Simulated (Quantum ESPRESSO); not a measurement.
# I (I4/mmm) in Quantum ESPRESSO: reference runs

Reference runs on I: the cell as given and a disturbed copy, and energy against volume gives the equilibrium volume and stiffness.

Everything below comes from runs of Quantum ESPRESSO 7.5. Logs are shortened: lines on timing, memory, paths and dates and some standing lists are left out, and cuts for length are marked.

## 1. The crystal as given

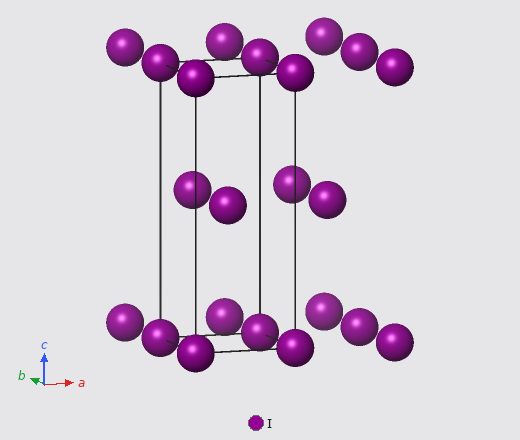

The structure, seen slightly off an axis (iodine purple).

## 2. Single point, PBE

The input, pw.in:

```
&CONTROL
  calculation = 'scf'
  prefix = 'pwscf'
  outdir = './tmp'
  pseudo_dir = './pseudo'
  tprnfor = .true.
  tstress = .true.
  disk_io = 'nowf'
/
&SYSTEM
  ibrav = 0
  nat = 1
  ntyp = 1
  ecutwfc = 55
  ecutrho = 440
  nbnd = 9
  occupations = 'smearing'
  smearing = 'fd'
  degauss = 0.00367493
/
&ELECTRONS
  conv_thr = 2d-10
  electron_maxstep = 120
  mixing_beta = 0.5
/
ATOMIC_SPECIES
I    126.9045 I.pbe-n-kjpaw_psl.0.2.UPF
CELL_PARAMETERS angstrom
  -1.6174560000    1.6174560000    4.2648080000
   1.6174560000   -1.6174560000    4.2648080000
   1.6174560000    1.6174560000   -4.2648080000
ATOMIC_POSITIONS crystal
I      0.0000000000    0.0000000000    0.0000000000
K_POINTS automatic
11 11 11 0 0 0
```

Potentials or basis: SSSP 1.3 efficiency PBE.

Started as:

```bash
$ OMP_NUM_THREADS=1 pw.x -in pw.in > pw.out
```

pw.out:

```text
This program is part of the open-source Quantum ESPRESSO suite
     for quantum simulation of materials; please cite
[... 9 lines left out ...]
     --------------------
     sticks:   dense  smooth     PW     G-vecs:    dense   smooth      PW
     Sum        2429    1215    395                46973    16595    3057

     Using Slab Decomposition

     bravais-lattice index     =            0
     lattice parameter (alat)  =       9.1454  a.u.
     unit-cell volume          =     301.1765 (a.u.)^3
     number of atoms/cell      =            1
     number of atomic types    =            1
     number of electrons       =         7.00
     number of Kohn-Sham states=            9
     kinetic-energy cutoff     =      55.0000  Ry
     charge density cutoff     =     440.0000  Ry
     scf convergence threshold =      2.0E-10
     mixing beta               =       0.5000
     number of iterations used =            8  plain     mixing
     Exchange-correlation= SLA  PW   PBX  PBC
                           (   1   4   3   4   0   0   0)

     celldm(1)=   9.145360  celldm(2)=   0.000000  celldm(3)=   0.000000
     celldm(4)=   0.000000  celldm(5)=   0.000000  celldm(6)=   0.000000

     crystal axes: (cart. coord. in units of alat)
               a(1) = (  -0.334219   0.334219   0.881247 )
               a(2) = (   0.334219  -0.334219   0.881247 )
               a(3) = (   0.334219   0.334219  -0.881247 )

     reciprocal axes: (cart. coord. in units 2 pi/alat)
               b(1) = ( -0.000000  1.496027  0.567378 )
               b(2) = (  1.496027 -0.000000  0.567378 )
               b(3) = (  1.496027  1.496027  0.000000 )

     PseudoPot. # 1 for I  read from file:
     I.pbe-n-kjpaw_psl.0.2.UPF
     Pseudo is Projector augmented-wave + core cor, Zval =  7.0
     Generated using "atomic" code by A. Dal Corso  v.5.0.99 svn rev. 10869
     Shape of augmentation charge: PSQ
     Using radial grid of 1247 points,  4 beta functions with:
                l(1) =   0
                l(2) =   0
                l(3) =   1
                l(4) =   1
     Q(r) pseudized with 0 coefficients

     atomic species   valence    mass     pseudopotential
     I                 7.00   126.90450     I ( 1.00)

     16 Sym. Ops., with inversion, found

   Cartesian axes

     site n.     atom                  positions (alat units)
         1        I      tau(   1) = (   0.0000000   0.0000000   0.0000000  )

     number of k points=   126  Fermi-Dirac smearing, width (Ry)=  0.0037

     Number of k-points >= 100: set verbosity='high' to print them.

     Dense  grid:    46973 G-vectors     FFT dimensions: (  64,  64,  64)

     Smooth grid:    16595 G-vectors     FFT dimensions: (  45,  45,  45)

     Initial potential from superposition of free atoms

     starting charge       6.9999, renormalised to       7.0000
     Starting wfcs are    4 randomized atomic wfcs +    5 random wfcs

     Self-consistent Calculation

     iteration #  1     ecut=    55.00 Ry     beta= 0.50
     Davidson diagonalization with overlap
     ethr =  1.00E-02,  avg # of iterations =  6.4

     Threshold (ethr) on eigenvalues was too large:
     Diagonalizing with lowered threshold

     Davidson diagonalization with overlap
     ethr =  9.17E-05,  avg # of iterations =  3.2

     total energy              =    -378.90596821 Ry
     estimated scf accuracy    <       0.00639538 Ry

     iteration #  2     ecut=    55.00 Ry     beta= 0.50
     Davidson diagonalization with overlap
     ethr =  9.14E-05,  avg # of iterations =  1.0

     total energy              =    -378.90605146 Ry
     estimated scf accuracy    <       0.00078606 Ry

     iteration #  3     ecut=    55.00 Ry     beta= 0.50
     Davidson diagonalization with overlap
     ethr =  1.12E-05,  avg # of iterations =  2.7

     total energy              =    -378.90614883 Ry
     estimated scf accuracy    <       0.00001743 Ry

     iteration #  4     ecut=    55.00 Ry     beta= 0.50
     Davidson diagonalization with overlap
     ethr =  2.49E-07,  avg # of iterations =  2.5

     total energy              =    -378.90615053 Ry
     estimated scf accuracy    <       0.00000055 Ry

     iteration #  5     ecut=    55.00 Ry     beta= 0.50
     Davidson diagonalization with overlap
     ethr =  7.83E-09,  avg # of iterations =  2.2

     total energy              =    -378.90615066 Ry
     estimated scf accuracy    <       0.00000001 Ry

     iteration #  6     ecut=    55.00 Ry     beta= 0.50
     Davidson diagonalization with overlap
     ethr =  1.48E-10,  avg # of iterations =  3.7

     total energy              =    -378.90615067 Ry
     estimated scf accuracy    <          3.3E-10 Ry

     iteration #  7     ecut=    55.00 Ry     beta= 0.50
     Davidson diagonalization with overlap
     ethr =  4.70E-12,  avg # of iterations =  2.3

     End of self-consistent calculation

     Number of k-points >= 100: set verbosity='high' to print the bands.

     the Fermi energy is     3.0404 ev

!    total energy              =    -378.90615067 Ry
     total all-electron energy =    -14232.903596 Ry
     estimated scf accuracy    <          1.8E-11 Ry
     smearing contrib. (-TS)   =      -0.00045532 Ry
     internal energy E=F+TS    =    -378.90569535 Ry

     The total energy is F=E-TS. E is the sum of the following terms:
     one-electron contribution =       0.47871035 Ry
     hartree contribution      =       3.01209397 Ry
     xc contribution           =     -41.66085890 Ry
     ewald contribution        =     -20.21244700 Ry
     one-center paw contrib.   =    -320.52319377 Ry

     convergence has been achieved in   7 iterations

     Forces acting on atoms (cartesian axes, Ry/au):

     atom    1 type  1   force =     0.00000000    0.00000000    0.00000000

     Total force =     0.000000     Total SCF correction =     0.000000

     Computing stress (Cartesian axis) and pressure

          total   stress  (Ry/bohr**3)                   (kbar)     P=       -0.09
  -0.00000527  -0.00000000  -0.00000000           -0.77       -0.00       -0.00
   0.00000000  -0.00000527  -0.00000000            0.00       -0.77       -0.00
  -0.00000000  -0.00000000   0.00000869           -0.00       -0.00        1.28

=------------------------------------------------------------------------------=
   JOB DONE.
=------------------------------------------------------------------------------=
```

Wall time 59 s (1 thread of Arm Neoverse V1, shared host); peak memory 0.12 GiB.

Results:

* Free energy: -5155.2808 eV
* Pressure: 0.0 GPa
* Band gap on the k mesh: none (metal or under the smearing width)

Stress tensor (GPa, compression positive):
```
-0.08  0.00  0.00
 0.00 -0.08  0.00
 0.00  0.00  0.13
```

Levels at points of the mesh, in eV from the Fermi level:
| k point | band 1 | band 2 | band 3 | band 4 | band 5 | band 6 | band 7 | band 8 |
| --- | --- | --- | --- | --- | --- | --- | --- | --- |
| (0.00, 0.00, 0.00) | -13.80 | -2.33 | 0.80 | 0.80 | 4.16 | 7.22 | 7.94 | 12.66 |

Caveat: an odd number of electrons without spin polarisation forces a metal; a magnetic or distorted state may lie lower. Spin-orbit coupling is left out, which matters for the levels of I.

## 3. Single point, PBE (cell strained at random at fixed volume)

Edit pw.in of step 2 so:

```diff
@@ -28,7 +28,7 @@
 CELL_PARAMETERS angstrom
-  -1.6174560000    1.6174560000    4.2648080000
-   1.6174560000   -1.6174560000    4.2648080000
-   1.6174560000    1.6174560000   -4.2648080000
+  -1.5899450000    1.6320630000    4.2366870000
+   1.6842080000   -1.6402030000    4.2755240000
+   1.5553370000    1.6055950000   -4.2397740000
 ATOMIC_POSITIONS crystal
-I      0.0000000000    0.0000000000    0.0000000000
+I      0.0027500000    0.0116350000    0.0153920000
 K_POINTS automatic
```

Potentials or basis: SSSP 1.3 efficiency PBE.

Started as:

```bash
$ OMP_NUM_THREADS=1 pw.x -in pw.in > pw.out
```

pw.out:

```text
This program is part of the open-source Quantum ESPRESSO suite
     for quantum simulation of materials; please cite
[... 6 lines left out ...]
     --------------------
     sticks:   dense  smooth     PW     G-vecs:    dense   smooth      PW
     Sum        2463    1231    433                46959    16643    3475

     Using Slab Decomposition

     bravais-lattice index     =            0
     lattice parameter (alat)  =       9.0906  a.u.
     unit-cell volume          =     301.1764 (a.u.)^3
     number of atoms/cell      =            1
     number of atomic types    =            1
     number of electrons       =         7.00
     number of Kohn-Sham states=            9
     kinetic-energy cutoff     =      55.0000  Ry
     charge density cutoff     =     440.0000  Ry
     scf convergence threshold =      2.0E-10
     mixing beta               =       0.5000
     number of iterations used =            8  plain     mixing
     Exchange-correlation= SLA  PW   PBX  PBC
                           (   1   4   3   4   0   0   0)

     celldm(1)=   9.090559  celldm(2)=   0.000000  celldm(3)=   0.000000
     celldm(4)=   0.000000  celldm(5)=   0.000000  celldm(6)=   0.000000

     crystal axes: (cart. coord. in units of alat)
               a(1) = (  -0.330514   0.339270   0.880713 )
               a(2) = (   0.350110  -0.340962   0.888787 )
               a(3) = (   0.323320   0.333768  -0.881355 )

     reciprocal axes: (cart. coord. in units 2 pi/alat)
               b(1) = (  0.009629  1.486444  0.566446 )
               b(2) = (  1.479054  0.016333  0.548768 )
               b(3) = (  1.501148  1.501833 -0.015187 )

     PseudoPot. # 1 for I  read from file:
     I.pbe-n-kjpaw_psl.0.2.UPF
     Pseudo is Projector augmented-wave + core cor, Zval =  7.0
     Generated using "atomic" code by A. Dal Corso  v.5.0.99 svn rev. 10869
     Shape of augmentation charge: PSQ
     Using radial grid of 1247 points,  4 beta functions with:
                l(1) =   0
                l(2) =   0
                l(3) =   1
                l(4) =   1
     Q(r) pseudized with 0 coefficients

     atomic species   valence    mass     pseudopotential
     I                 7.00   126.90450     I ( 1.00)

     No symmetry found

   Cartesian axes

     site n.     atom                  positions (alat units)
         1        I      tau(   1) = (   0.0081412   0.0021033  -0.0008028  )

     number of k points=   666  Fermi-Dirac smearing, width (Ry)=  0.0037

     Number of k-points >= 100: set verbosity='high' to print them.

     Dense  grid:    46959 G-vectors     FFT dimensions: (  64,  64,  64)

     Smooth grid:    16643 G-vectors     FFT dimensions: (  45,  45,  45)

     Initial potential from superposition of free atoms

     starting charge       6.9999, renormalised to       7.0000
     Starting wfcs are    4 randomized atomic wfcs +    5 random wfcs

     Self-consistent Calculation

     iteration #  1     ecut=    55.00 Ry     beta= 0.50
     Davidson diagonalization with overlap
     ethr =  1.00E-02,  avg # of iterations =  6.4

     Threshold (ethr) on eigenvalues was too large:
     Diagonalizing with lowered threshold

     Davidson diagonalization with overlap
     ethr =  9.23E-05,  avg # of iterations =  3.2

     total energy              =    -378.90595373 Ry
     estimated scf accuracy    <       0.00643890 Ry
[... 36 lines left out ...]
     iteration #  7     ecut=    55.00 Ry     beta= 0.50
     Davidson diagonalization with overlap
     ethr =  4.77E-12,  avg # of iterations =  2.3

     End of self-consistent calculation

     Number of k-points >= 100: set verbosity='high' to print the bands.

     the Fermi energy is     3.0271 ev

!    total energy              =    -378.90613664 Ry
     total all-electron energy =    -14232.903582 Ry
     estimated scf accuracy    <          1.9E-11 Ry
     smearing contrib. (-TS)   =      -0.00044571 Ry
     internal energy E=F+TS    =    -378.90569093 Ry

     The total energy is F=E-TS. E is the sum of the following terms:
     one-electron contribution =       0.50704480 Ry
     hartree contribution      =       2.99770400 Ry
     xc contribution           =     -41.65965614 Ry
     ewald contribution        =     -20.22763355 Ry
     one-center paw contrib.   =    -320.52315004 Ry

     convergence has been achieved in   7 iterations

     Forces acting on atoms (cartesian axes, Ry/au):

     atom    1 type  1   force =     0.00000000    0.00000000    0.00000000

     Total force =     0.000000     Total SCF correction =     0.000000

     Computing stress (Cartesian axis) and pressure

          total   stress  (Ry/bohr**3)                   (kbar)     P=       -0.86
  -0.00000925  -0.00000100  -0.00000204           -1.36       -0.15       -0.30
  -0.00000100  -0.00001789   0.00000006           -0.15       -2.63        0.01
  -0.00000204   0.00000006   0.00000959           -0.30        0.01        1.41

=------------------------------------------------------------------------------=
   JOB DONE.
=------------------------------------------------------------------------------=
```

Run time: 5 min. Hardware: 1 thread of Arm Neoverse V1, shared host; peak memory 0.27 GiB.

Results:

```yaml
Free_energy: -5155.2806 eV
Pressure: -0.1 GPa
Band_gap_on_the_k_mesh: none (metal or under the smearing width)
```

Caveat: an odd number of electrons without spin polarisation forces a metal; a magnetic or distorted state may lie lower. Spin-orbit coupling is left out, which matters for the levels of I.

## 4. Single point, PBE, 41.95 Å³/atom

Edit pw.in of step 3 so:

```diff
@@ -28,7 +28,7 @@
 CELL_PARAMETERS angstrom
-  -1.5899450000    1.6320630000    4.2366870000
-   1.6842080000   -1.6402030000    4.2755240000
-   1.5553370000    1.6055950000   -4.2397740000
+  -1.5844374291    1.5844374291    4.1777466731
+   1.5844374291   -1.5844374291    4.1777466731
+   1.5844374291    1.5844374291   -4.1777466731
 ATOMIC_POSITIONS crystal
-I      0.0027500000    0.0116350000    0.0153920000
+I      0.0000000000    0.0000000000    0.0000000000
 K_POINTS automatic
```

Started as:

```bash
$ OMP_NUM_THREADS=1 pw.x -in pw.in > pw.out
```

It took 57 s on 1 thread of Arm Neoverse V1, shared host; peak memory 0.11 GiB.

Results (log left out):

| Item | Value |
| --- | --- |
| Free energy | -5155.2677 eV |
| Pressure | 1.6 GPa |
| Band gap on the k mesh | none (metal or under the smearing width) |

Caveat: an odd number of electrons without spin polarisation forces a metal; a magnetic or distorted state may lie lower.

(Part 1 of 2 ends here.)
